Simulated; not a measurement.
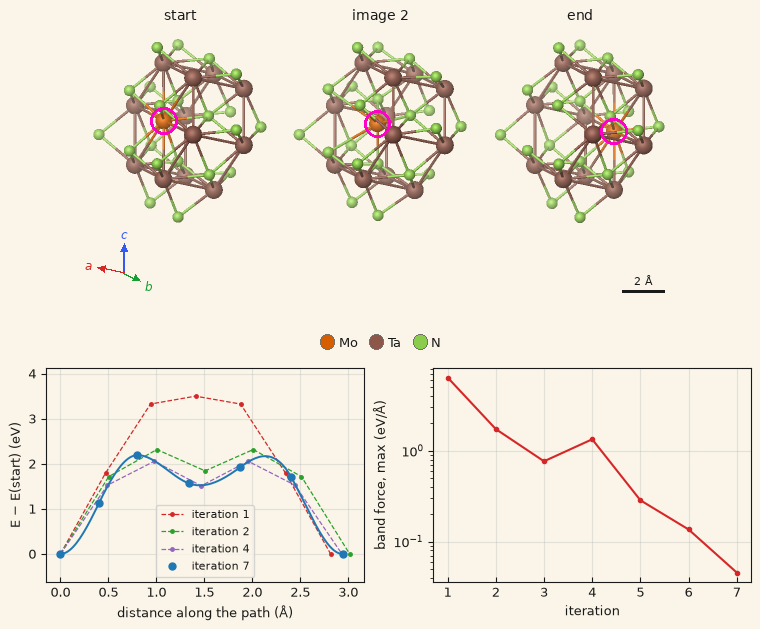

A nudged-elastic-band calculation for a defect cell of composition Ta6MoN8 (15 atoms in the cell). Images are numbered from 0 (start) to 6 (end). The plot follows the band through its iterations. Style: ball-and-stick. Shown: the atoms within 4.4 Å of the middle of the path, from a free direction. The moving atom is ringed, with any periodic copies. Bonds to atoms that aren't drawn are left out.

The calculation used an electronic-structure code, DFT PBE, scalar-relativistic, plane waves, PAW. Set-up: plane-wave cutoff 420 eV; k-point mesh 4 × 5 × 5; Gaussian smearing 0.1 eV; 5 movable images; climbing image.

> Did the band converge, and can the barrier be trusted?

The run is converged, with reservations. The band converged in 7 iterations. The largest component of the band force went from 6.4 to 0.046 eV/Å. The climbing image converged on the top of the path. Its curvatures weren't checked. The first iteration put the highest image at 3.50 eV. The two ends have the same energy, and the highest point, image 2, lies 2.19 eV above the start. The profile has 2 maxima (images 2, 4) with a dip at image 3 (+1.57 eV), so the process runs in steps.

Limits of the set-up: the periodic images lie only 5.8 Å apart, so the values are limited by the cell's size.

Cost: 9.7 min on 4 threads of Intel(R) Xeon(R) CPU @ 2.60GHz (Ice Lake), with other jobs on the host, peak memory 2.6 GiB.
